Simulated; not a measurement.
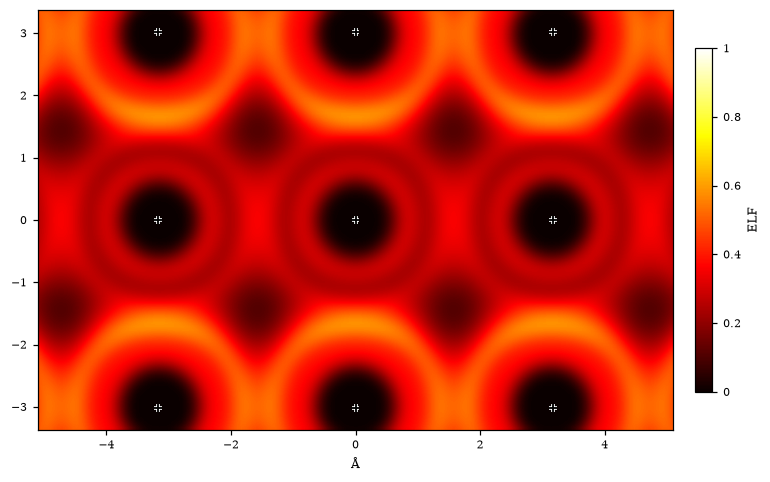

The electron localisation function on a plane through atoms (crosses mark nuclei in the plane).

The calculation used DFT PBE, scalar-relativistic, plane waves, PAW.

Candidates:
A. ZnS, a = 3.66 Å, b = 3.66 Å, c = 6.48 Å, α = 90.00°, β = 90.00°, γ = 120.00°. Space group P6₃mc; changed on purpose from its base cell (strain -0.040 along x and y, +0.040 along z, atoms carried along); not relaxed (largest force 0.8 eV/Å); computed pressure about 8 GPa in this cell.
B. InSb, a = 3.17 Å, b = 3.17 Å, c = 6.03 Å, α = 90.00°, β = 90.00°, γ = 90.00°. Space group P4/mmm; a structure from a database of computed crystals, not necessarily the ambient phase; changed on purpose from its base cell (strain +0.030 along x and y, -0.030 along z, atoms carried along).
C. MnIr, a = 2.78 Å, b = 2.78 Å, c = 3.53 Å, α = 90.00°, β = 90.00°, γ = 90.00°. Space group P4/mmm; spin-polarised.

**Which system is this?**

Candidate B: InSb on the (100) plane of the conventional cell, which holds In and Sb. In–Sb (3.01 Å): the ELF is about 0.50 at the midpoint. In–In (3.17 Å): the ELF is about 0.35 at the midpoint: no localised pair shows between them.

Wall-clock times: PBE single point (2 runs, 2 to 4 atoms), 37 to 38 s each; PBE cell relaxation (2 atoms), 7.9 min. They ran on one thread of AMD EPYC (Zen 3). Each time covers all that its run computed. The hosts were shared, so the times are rough. The program was a development build.
